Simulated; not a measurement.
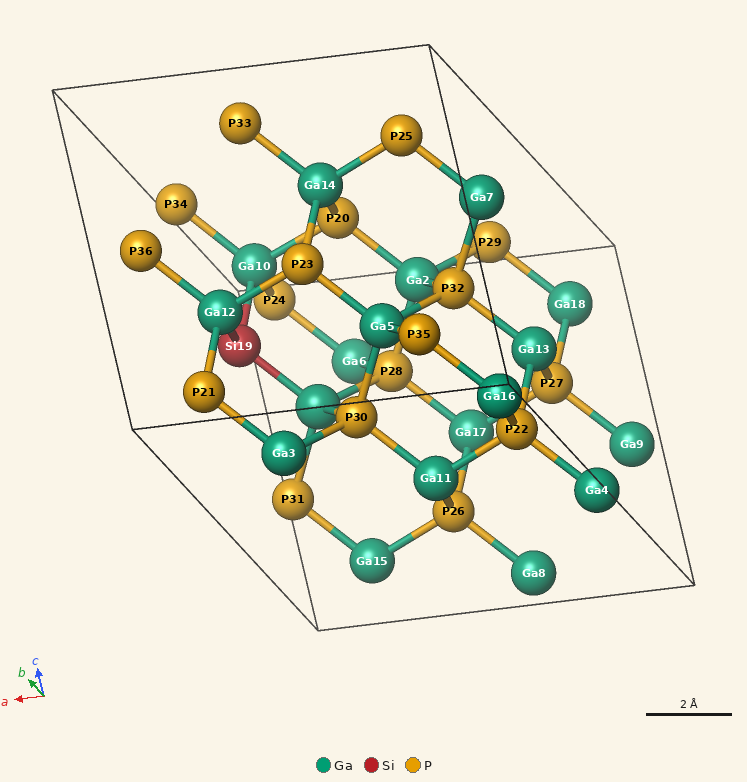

The input geometry of run 1 (ball-and-stick view of the cell of the calculation, seen at an oblique angle; atoms are numbered from 1 in the order of the input). An atom can appear more than once, as a periodic image.

**What a change does: geometry relaxation on Ga₁₈SiP₁₇**

System: Ga₁₈SiP₁₇ (defect cell, 36 atoms in the cell, total charge +1).
Method of run 1: DFT PBE, scalar-relativistic, plane waves, PAW, no spin polarisation.

The structure derives from a Materials Project entry. Text and figures count atoms from 1; the logs count them from 0 in places.

### Input, run 1
```yaml
crystal:
  lattice:
    - [0.0, -6.7222579915, 6.3938254255]
    - [5.8216461915, 3.3611289958, 6.3938254255]
    - [-5.8216461915, 3.3611289958, 6.3938254255]
  atoms:
    - { symbol: Ga, position: [0.7241421818, 0.3898459112, 0.3923262703] }
    - { symbol: Ga, position: [0.3908069214, 0.388354166, 0.7227091465] }
    - { symbol: Ga, position: [0.7221062967, 0.7220051208, 0.0577523752] }
    - { symbol: Ga, position: [0.0557276344, 0.3883378655, 0.0577531912] }
    - { symbol: Ga, position: [0.3907939762, 0.722006564, 0.3890605162] }
    - { symbol: Ga, position: [0.7221301076, 0.0570708838, 0.7227053485] }
    - { symbol: Ga, position: [0.0558456525, 0.7220734034, 0.7228050543] }
    - { symbol: Ga, position: [0.3888224748, 0.0550553902, 0.0557864117] }
    - { symbol: Ga, position: [0.0557202785, 0.0570585817, 0.3890726883] }
    - { symbol: Ga, position: [0.7827041976, 0.4471890611, 0.7807301317] }
    - { symbol: Ga, position: [0.4440754757, 0.4445858768, 0.111022831] }
    - { symbol: Ga, position: [0.7817495211, 0.7759624328, 0.4492428886] }
    - { symbol: Ga, position: [0.1118469424, 0.4448760453, 0.4475921982] }
    - { symbol: Ga, position: [0.4452065271, 0.7772980258, 0.777952629] }
    - { symbol: Ga, position: [0.778273941, 0.1103612416, 0.1110565325] }
    - { symbol: Ga, position: [0.1110297633, 0.7773081355, 0.1121108982] }
    - { symbol: Ga, position: [0.4440947745, 0.1103489587, 0.4452301709] }
    - { symbol: Ga, position: [0.1110421129, 0.1114438816, 0.7779666295] }
    - { symbol: Si, position: [0.8455759355, 0.5149752118, 0.5137591048] }
    - { symbol: P, position: [0.5143156068, 0.5126796724, 0.8478672237] }
    - { symbol: P, position: [0.8464137444, 0.8471968593, 0.1812411524] }
    - { symbol: P, position: [0.1809143781, 0.5126836522, 0.1812214024] }
    - { symbol: P, position: [0.5143268869, 0.8471935384, 0.5133457094] }
    - { symbol: P, position: [0.8464291654, 0.1805755532, 0.847884931] }
    - { symbol: P, position: [0.1806384927, 0.8468685879, 0.8475427152] }
    - { symbol: P, position: [0.5133830727, 0.1796735152, 0.1803377756] }
    - { symbol: P, position: [0.1809297344, 0.1805671484, 0.5133558618] }
    - { symbol: P, position: [0.5681145006, 0.234360967, 0.5680433474] }
    - { symbol: P, position: [0.235869769, 0.236019268, 0.9028119209] }
    - { symbol: P, position: [0.5681027357, 0.5673559945, 0.2350528222] }
    - { symbol: P, position: [0.9010489706, 0.23437572, 0.2350803224] }
    - { symbol: P, position: [0.2388546009, 0.5692236328, 0.5699414867] }
    - { symbol: P, position: [0.569786201, 0.9021192747, 0.9027945876] }
    - { symbol: P, position: [0.9029888717, 0.5692371656, 0.9058010353] }
    - { symbol: P, position: [0.2358410338, 0.9021119338, 0.2367403286] }
    - { symbol: P, position: [0.902991336, 0.9050764779, 0.5699631794] }
  host:
    lattice:
      - [3.881097461, 0.0, 0.0]
      - [-1.9405487305, 3.3611289958, 0.0]
      - [0.0, 0.0, 6.3938254255]
    atoms:
      - { symbol: Ga, position: [0.6666666667, 0.3333333333, 0.4999503398] }
      - { symbol: Ga, position: [0.3333333333, 0.6666666667, -4.96602e-05] }
      - { symbol: P, position: [0.6666666667, 0.3333333333, 0.8740496602] }
      - { symbol: P, position: [0.3333333333, 0.6666666667, 0.3740496602] }
total_charge: 1
basis:
  ecutwfc: 420
  xc_grid: 2
kpoints:
  mp_grid: { grid: [2, 2, 2], shift: [0.5, 0.5, 0.5] }
hamiltonian:
  xc: pbe
scf:
  occupations: { method: gaussian, width: 0.01 }
output:
  forces: true
  stress: false
  eigenvalues: true
  charged_corrections:
    defect_position: [0.84690544, 0.51357211, 0.51357211]
    epsilon: [[12.1749, 0.0, 0.0], [0.0, 12.1749, 0.0], [0.0, 0.0, 12.9625]]
  write_density: true
  write_potential: true
  elf: true
  volumetric_format: npy
relax:
  adjacent_minimum: "off"
  f_tol: 0.025
  max_steps: 45
```

Launched with:
```bash
dft run input.yaml --threads 4 --pin off --max-ram 10240MiB --backend cpu --events-out ev --progress --plain --runs-dir out
```

Hardware: 4 threads of Intel Xeon @ 2.50GHz (Skylake/Cascade Lake), 32 GiB of memory available, shared host.

### Output, shortened to warnings, some set-up lines, iterations and results (run 1)
```
Basis set: ecut = 420 eV, 14733 PW (Γ), exchange–correlation on 128×128×128 points (8 copies of the dense FFT grid, shifted against one another)
Symmetry: 1 space group operations
k-points: 4 of 8 (time reversal used)
Initial density: superposition of atomic densities (neutral atoms scaled as one to the charged cell's electrons: chi_scale 0, normalization atom), corrected by the library's trained network
[...]
SCF iter   1: F=—  HF=-81596.941190 eV  |F-HF|=—  |Δ(HF+E_count)|=         —  Δρ=1.17e-2  dr2=1.16e0  ethr=1.77e-3  ⟨swp⟩=7.2  Hψ=3283  notcnv=0
SCF iter   2: F=—  HF=-81596.810203 eV  |F-HF|=—  |Δ(HF+E_count)|=   1.31e-1  Δρ=9.67e-3  dr2=5.94e-1  ethr=3.61e-4  ⟨swp⟩=3.0  Hψ=1600  notcnv=0  defer=118
SCF iter   3: F=—  HF=-81596.584141 eV  |F-HF|=—  |Δ(HF+E_count)|=   2.26e-1  Δρ=3.32e-3  dr2=2.80e-1  ethr=1.84e-4  ⟨swp⟩=2.2  Hψ=1341  notcnv=0  defer=118
SCF iter   4: F=—  HF=-81596.566562 eV  |F-HF|=—  |Δ(HF+E_count)|=   1.76e-2  Δρ=2.64e-3  dr2=1.98e-1  ethr=8.70e-5  ⟨swp⟩=2.0  Hψ=694  notcnv=0  defer=118
SCF iter   5: F=—  HF=-81596.554618 eV  |F-HF|=—  |Δ(HF+E_count)|=   1.19e-2  Δρ=1.96e-3  dr2=1.16e-1  ethr=6.16e-5  ⟨swp⟩=2.0  Hψ=700  notcnv=0  defer=118
[... 71 lines ...]
SCF iter  19: F=—  HF=-81596.588753 eV  |F-HF|=—  |Δ(HF+E_count)|=   3.88e-8  Δρ=3.78e-6  dr2=3.05e-7  ethr=1.46e-10  ⟨swp⟩=2.0  Hψ=718  notcnv=0  defer=118
SCF iter  20: F=—  HF=-81596.588753 eV  |F-HF|=—  |Δ(HF+E_count)|=   3.22e-8  Δρ=3.02e-6  dr2=1.66e-7  ethr=9.47e-11  ⟨swp⟩=2.0  Hψ=1019  notcnv=0  defer=118
SCF iter  21: F=-81596.588752 eV  HF=-81596.588753 eV  |F-HF|=7.15e-8  |Δ(HF+E_count)|=  2.04e-10  Δρ=2.26e-6  dr2=9.74e-8  ethr=3.11e-11  ⟨swp⟩=17.0  Hψ=5761  notcnv=0
SCF 4 converged in 21 iterations: F = -81596.588752 eV  dr2 = 9.74e-8
relax step   4: F+E_penalty+E_count = -81596.58875247 eV  Δ(F+E_penalty+E_count) = -8.189e-3 eV  max|allowed force component| = 2.099e-2 eV/Å  Δτ_max = 0.0216 Å  (21 SCF …
SCF converged after 21 iterations
Free energy (F): -81596.588752 eV
Harris-Foulkes:  -81596.588753 eV  (|F-HF|=7.15e-8)
Internal energy: -81596.585165 eV  (E = F + TS)
E sigma→0 (E₀):  -81596.586959 eV
Entropy (-TS):   -0.003588 eV (-0.100 meV/atom)
Fermi energy:    6.630311 eV
--- Per-component energies (eV) ---
  E_band       = -1153.834575
  E_kinetic    = 3293.488271
  E_local      = -40008.652589  (includes V_loc(G=0)·N_el)
  E_nonlocal   = 8245.322851
  E_hartree    = 18478.475987
  E_xc         = -2329.111025
  E_vxc        = -2104.055279  (∫ρ·V_xc dr)
  E_paw        = -45993.134961  (= ΣΔE_a)
  E_vpaw       = -7536.893343  (= ΣTr[D̂ρ^β])
  E_aug_tail   = -0.001905  (compensation charges beyond the density's cutoff)
  E_ewald      = -23282.971794
  E_smearing   = -0.003588  (= −TS)
  E_closure    = 0.000000  (closes the sum)
  E_deformation_potential = 13.082385  (in the stress; not in F)
  Σ components = -81596.588752   (vs F -81596.588752, Δ=0.00e0)
--- Forces (eV/Å), atoms counted from 1 ---
  atom   1  Ga    -0.01696875    -0.00856381     0.01748911
  atom   2  Ga    -0.00501587     0.00146087    -0.00441916
  atom   3  Ga    -0.00393049     0.00537413    -0.00181786
  atom   4  Ga    -0.00020313    -0.00310390     0.00051214
  atom   5  Ga     0.00190195    -0.00287628    -0.00659435
  atom   6  Ga    -0.00425985     0.00568264     0.00025543
  atom   7  Ga    -0.00401433    -0.00126309    -0.00176283
  atom   8  Ga    -0.00252687    -0.00069393    -0.00710141
  atom   9  Ga    -0.00100422    -0.00625709     0.00058004
  atom  10  Ga     0.00114987    -0.00504500    -0.01661828
  atom  11  Ga     0.00685278     0.00447508    -0.00072330
  atom  12  Ga     0.01498165     0.00419752    -0.00111615
  atom  13  Ga     0.00207044     0.00295360    -0.02099074
  atom  14  Ga     0.00202733    -0.00212262     0.00451041
  atom  15  Ga     0.00533664     0.00218668    -0.00467551
  atom  16  Ga    -0.00096434     0.00088057     0.00280097
  atom  17  Ga     0.00515038     0.00385286    -0.00103493
  atom  18  Ga     0.00229933    -0.00087069    -0.00090960
  atom  19  Si    -0.00914770    -0.00553010    -0.01308092
  atom  20  P      0.00242805     0.00131696     0.00579590
  atom  21  P     -0.00982342    -0.00689737     0.00393613
  atom  22  P      0.00344732     0.00638319     0.00310610
  atom  23  P     -0.00837735    -0.00376401     0.00628680
  atom  24  P      0.00903974    -0.00280394     0.00121556
  atom  25  P     -0.00277765    -0.00081011     0.00012419
  atom  26  P     -0.00391227    -0.00512656     0.00699288
  atom  27  P      0.00004831     0.01215332    -0.00074928
  atom  28  P      0.00062723    -0.00314642     0.00161133
[...]
```

The input of run 2 differs as follows (lines with − go, lines with + come):
```diff
-total_charge: 1
+total_charge: -1
```

Predict how the results change.

The total energies belong to different systems, so their difference says nothing on which is more stable or more accurate. A gap of 1.47 eV opens on the mesh, where run 1 has none. A charged cell is computed with a uniform neutralising background, so its energy and pressure depend on the cell and aren't those of a real crystal. The SCF takes 19 iterations over all geometry steps against 73. On the same kind of shared host run 2 took about 0.66 times as long.

### Output, shortened to warnings, some set-up lines, iterations and results (run 2)
```
Basis set: ecut = 420 eV, 14733 PW (Γ), exchange–correlation on 128×128×128 points (8 copies of the dense FFT grid, shifted against one another)
Symmetry: 1 space group operations
k-points: 4 of 8 (time reversal used)
Initial density: superposition of atomic densities (neutral atoms scaled as one to the charged cell's electrons: chi_scale 0, normalization atom), corrected by the library's trained network
[...]
SCF iter   1: F=—  HF=-81583.428779 eV  |F-HF|=—  |Δ(HF+E_count)|=         —  Δρ=1.05e-2  dr2=5.84e-1  ethr=1.77e-3  ⟨swp⟩=7.2  Hψ=3310  notcnv=0  defer=1
SCF iter   2: F=—  HF=-81583.149901 eV  |F-HF|=—  |Δ(HF+E_count)|=   2.79e-1  Δρ=2.98e-3  dr2=6.53e-2  ethr=1.80e-4  ⟨swp⟩=2.0  Hψ=1582  notcnv=0  defer=122
SCF iter   3: F=—  HF=-81583.109540 eV  |F-HF|=—  |Δ(HF+E_count)|=   4.04e-2  Δρ=1.55e-3  dr2=2.05e-2  ethr=2.01e-5  ⟨swp⟩=3.0  Hψ=1362  notcnv=0  defer=122
SCF iter   4: F=—  HF=-81583.105079 eV  |F-HF|=—  |Δ(HF+E_count)|=   4.46e-3  Δρ=5.13e-4  dr2=1.49e-3  ethr=6.33e-6  ⟨swp⟩=2.0  Hψ=1340  notcnv=0  defer=122
SCF iter   5: F=—  HF=-81583.107116 eV  |F-HF|=—  |Δ(HF+E_count)|=   2.04e-3  Δρ=1.30e-4  dr2=3.22e-4  ethr=4.61e-7  ⟨swp⟩=2.0  Hψ=1333  notcnv=0  defer=122
[... 17 lines ...]
SCF iter   1: F=—  HF=-81583.152559 eV  |F-HF|=—  |Δ(HF+E_count)|=         —  Δρ=5.48e-6  dr2=3.37e-7  ethr=1.04e-10  ⟨swp⟩=1.0  Hψ=1856  notcnv=0
SCF iter   2: F=—  HF=-81583.152547 eV  |F-HF|=—  |Δ(HF+E_count)|=   1.25e-5  Δρ=3.58e-6  dr2=1.52e-7  ethr=1.04e-10  ⟨swp⟩=2.0  Hψ=897  notcnv=0
SCF iter   3: F=-81583.152547 eV  HF=-81583.152547 eV  |F-HF|=1.02e-8  |Δ(HF+E_count)|=   1.56e-7  Δρ=1.28e-6  dr2=1.48e-8  ethr=3.09e-11  ⟨swp⟩=10.0  Hψ=4979  notcnv=0
SCF 4 converged in 3 iterations: F = -81583.152547 eV  dr2 = 1.48e-8
relax step   4: F+E_penalty+E_count = -81583.15254706 eV  Δ(F+E_penalty+E_count) = -7.867e-8 eV  max|allowed force component| = 1.473e-2 eV/Å  Δτ_max = 0.0000 Å  (3 SCF …
SCF converged after 3 iterations
Free energy (F): -81583.152547 eV
Harris-Foulkes:  -81583.152547 eV  (|F-HF|=1.02e-8)
Internal energy: -81583.152547 eV  (E = F + TS)
E sigma→0 (E₀):  -81583.152547 eV
Fermi energy:    7.544181 eV
--- Per-component energies (eV) ---
  E_band       = -1137.162733
  E_kinetic    = 3322.678526
  E_local      = -40005.149337  (includes V_loc(G=0)·N_el)
  E_nonlocal   = 8251.265401
  E_hartree    = 18481.385341
  E_xc         = -2350.870504
  E_vxc        = -2132.300815  (∫ρ·V_xc dr)
  E_paw        = -45993.797462  (= ΣΔE_a)
  E_vpaw       = -7536.423733  (= ΣTr[D̂ρ^β])
  E_aug_tail   = -0.001910  (compensation charges beyond the density's cutoff)
  E_ewald      = -23288.662601
  E_smearing   = -0.000000  (= −TS)
  E_closure    = 0.000000  (closes the sum)
  E_deformation_potential = -13.082385  (in the stress; not in F)
  Σ components = -81583.152547   (vs F -81583.152547, Δ=0.00e0)
--- Forces (eV/Å), atoms counted from 1 ---
  atom   1  Ga     0.00064832    -0.00081624    -0.01472685
  atom   2  Ga    -0.00131425     0.00110953    -0.00125096
  atom   3  Ga     0.00215766    -0.00042350    -0.00058805
  atom   4  Ga     0.00083266    -0.00125855    -0.00041186
  atom   5  Ga     0.00117240     0.00162511    -0.00035835
  atom   6  Ga    -0.00209026    -0.00027117    -0.00091400
  atom   7  Ga    -0.00007953     0.00010915     0.00453555
  atom   8  Ga     0.00005247    -0.00003460    -0.00117763
  atom   9  Ga    -0.00120336    -0.00133540     0.00002478
  atom  10  Ga    -0.00384600     0.00302117    -0.00003162
  atom  11  Ga     0.00202099     0.00135042     0.00223049
  atom  12  Ga     0.00455625     0.00267761     0.00130030
  atom  13  Ga     0.00046781    -0.00411991     0.00282204
  atom  14  Ga    -0.00005890     0.00046751     0.00055474
  atom  15  Ga    -0.00030356    -0.00327250     0.00162467
  atom  16  Ga     0.00049705    -0.00050984     0.00044553
  atom  17  Ga    -0.00337431     0.00182635     0.00217931
  atom  18  Ga    -0.00031148    -0.00026559     0.00047283
  atom  19  Si    -0.00033603    -0.00048946     0.01380448
  atom  20  P      0.00066983    -0.00075609     0.00057035
  atom  21  P     -0.00104693     0.00020269     0.00059277
  atom  22  P     -0.00036421     0.00094686     0.00030014
  atom  23  P     -0.00061382    -0.00098832     0.00034795
  atom  24  P      0.00089014     0.00009064     0.00088079
  atom  25  P      0.00006724     0.00015334     0.00019688
  atom  26  P      0.00008661     0.00001290     0.00351130
  atom  27  P      0.00055619     0.00077785     0.00029943
  atom  28  P     -0.00057672     0.00033318    -0.00226451
  atom  29  P     -0.00119755    -0.00064765     0.00005747
[...]
```

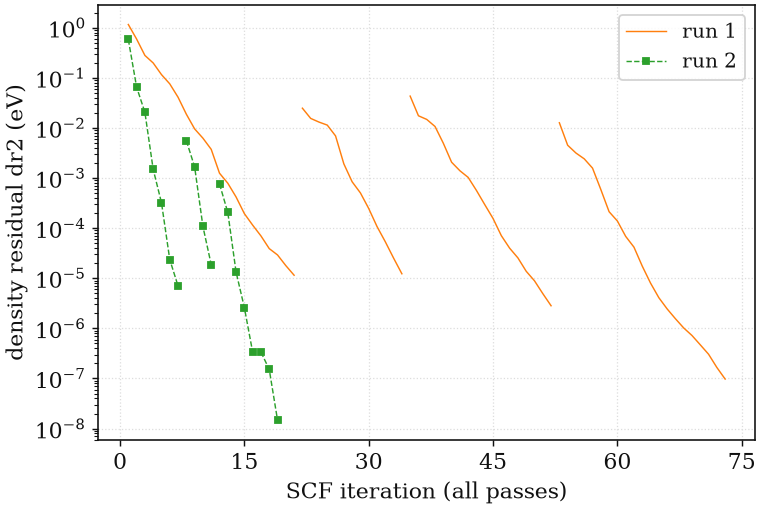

Convergence of the two runs: density residual dr2 against the SCF iteration. A break in a curve parts two SCF passes. Run 1 takes 73 iterations in all, and run 2 takes 19.

### The two runs side by side

| quantity | run 1 | run 2 |
| --- | --- | --- |
| outcome | converged | converged |
| free energy per atom (eV) | −2266.5719 | −2266.1987 |
| gap on the mesh (eV) | 0.00 | 1.47 |
| largest force (eV/Å) | 0.026 | 0.015 |
| SCF iterations | 73 | 19 |
| irreducible k-points | 4 | 4 |
| wall time (shared host) | 2.3 min | 92 s |

For both runs: The cell is charged and computed with a neutralising background, so its energy and pressure depend on the cell and aren't those of a real crystal.
